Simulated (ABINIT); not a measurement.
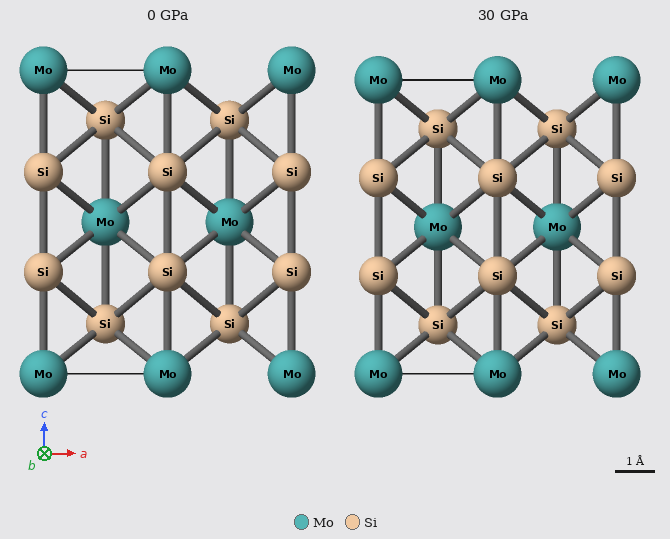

A crystal of Si$_{2}$Mo (set up in I4/mmm), relaxed (cell and atoms) at several target pressures. The picture shows the first and the last member. The picture is a ball-and-stick view of the conventional cell (2 times the calculation's cell), repeated 2 × 1 × 1 with one cell outlined, seen along the b axis. Lengths and directions refer to the drawn axes.

Computed with ABINIT 10.8.3: PBE, JTH PAW PBE v2.0. Settings: plane-wave cutoff 408.2 eV; k-point mesh 10 × 10 × 10; occupations fermi-dirac; smearing width 0.05 eV; no spin polarisation.

```tsv
pressure (GPa)	volume (Å³/atom)	a (Å)	c (Å)
0	13.589	3.218	7.873
5	?	?	?
10	12.998	3.168	7.773
20	12.519	3.125	7.691
30	12.118	3.089	7.622
```

Q: One row is withheld. What does the calculation give there?

A: Murnaghan's form V = V₀(1 + B′P/B₀)^(−1/B′), with V₀ = 13.589 Å³ from the row at zero pressure, fits the other rows with B₀ = 205 GPa and B′ = 4.11 (largest miss 0.000 Å³). At 5 GPa it gives 13.589 × (1 + 4.11 × 5/205)^(−1/4.11) = 13.277 Å³ per atom. The calculation gives 13.277 Å³/atom (a = 3.192 Å, c = 7.820 Å). The estimate is right to the digits shown. From the first member to the last: Si–Si 2.642 → 2.528 Å, Mo–Si 2.639 → 2.542 Å, Mo–Si 2.619 → 2.526 Å.

The whole series:

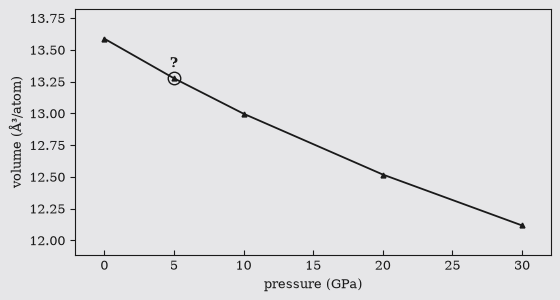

Whether another phase lies lower wasn't checked.

Time and hardware: 5 timed runs behind this (PBE cell relaxation; inputs of 3 atoms) took 7.5 to 9.4 min of wall time each (median 8.3 min), on one thread of Arm Neoverse V2. Launch command: `abinit run.abi > log 2>&1`. The hosts were shared with other jobs.
